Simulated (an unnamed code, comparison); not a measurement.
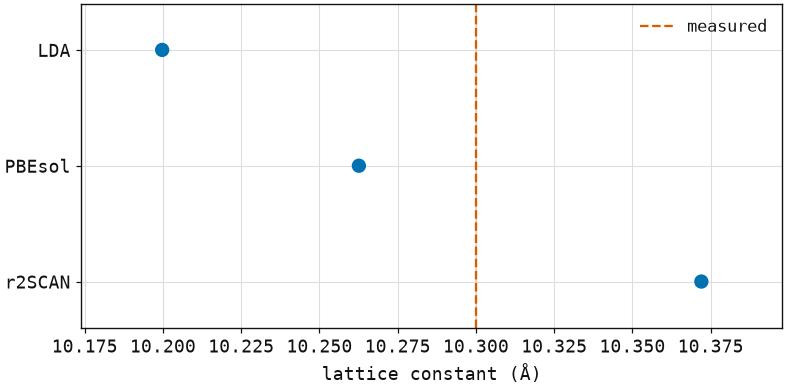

The picture above shows the lattice constant c (I4/mmm, standard setting) by several levels of theory beside the measured value for LaIr₂Si₂, space group I4/mmm (No. 139).

Computed with the unnamed code: density functional and related methods for the ideal system with static nuclei, beside a published experiment.

measurement temperature 300 K.

The measurement: powder XRD, Rietveld; annealed at 900 C and slowly cooled.

Settings: LDA: 420 eV, k mesh 12×12×12, own relaxed cell; PBEsol: 420 eV, k mesh 12×12×12, own relaxed cell; r2SCAN: 500 eV, k mesh 12×12×12, own relaxed cell.

> What is the measured value?

The measured value is 10.3001 ± 0.0003 Å.

> Which level comes nearest, and how far is each from the measurement?

Nearest: PBEsol. From nearest to farthest: PBEsol 10.26 (−0.4 %); r2SCAN 10.37 (+0.7 %); LDA 10.20 (−1.0 %) (values in Å).

Caveats: about the measurement and the calculation: same axis of the same I4/mmm phase; measured at 300 K, computed with static nuclei.

Notes kept with the whole set of runs made for this paper; some concern runs or levels that aren't shown here:
- Cells, moduli and phonons were computed without spin-orbit coupling.
- Plain PBE (with or without D3, U or spin-orbit coupling) is not among the levels shown.

Timing: 6 of the runs behind this (unnamed code; inputs of 5 atoms) took 2 s to 9.3 min of wall time each (median 47 s), on 2 threads of Intel Xeon Platinum 8488C (Sapphire Rapids) or Intel Xeon at 2.5 GHz (Skylake/Cascade Lake). Of these: LDA single point, 2 s; r2SCAN cell relaxation, 9.3 min. The times give a sense of scale, and aren't a controlled comparison. The hosts were shared, and the unnamed code was a development build.
